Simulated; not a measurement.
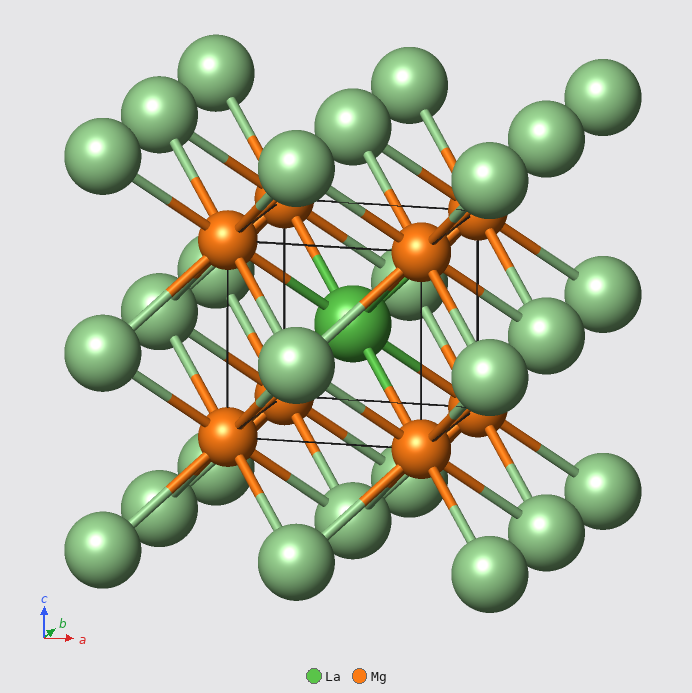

A ball-and-stick rendering, viewed slightly off an axis. Thin lines show the conventional unit cell, with boundary atoms drawn in all their periodic places. Bonds that leave the box are completed with the atoms at their other ends, in fainter colours.

Bond cut-offs: La–Mg up to 3.85 Å (cut-off distances).

Determine the stoichiometry.

LaMg. The cell holds 1 La, 1 Mg, counting shared atoms by their share.

How many neighbours does La have, and of what kind?

Eight Mg in a cubic arrangement.

What kind of network do the bonds form?

The bonds build a three-dimensional framework.

Origin of the cell: a structure as deposited in the Crystallography Open Database. Earlier steps of the study may have refined or changed the cell and positions. It went into a calculation with the program.

The run behind this (2 atoms in its input) took 22 s of wall time on one thread (processor not recorded). The program was a development build.
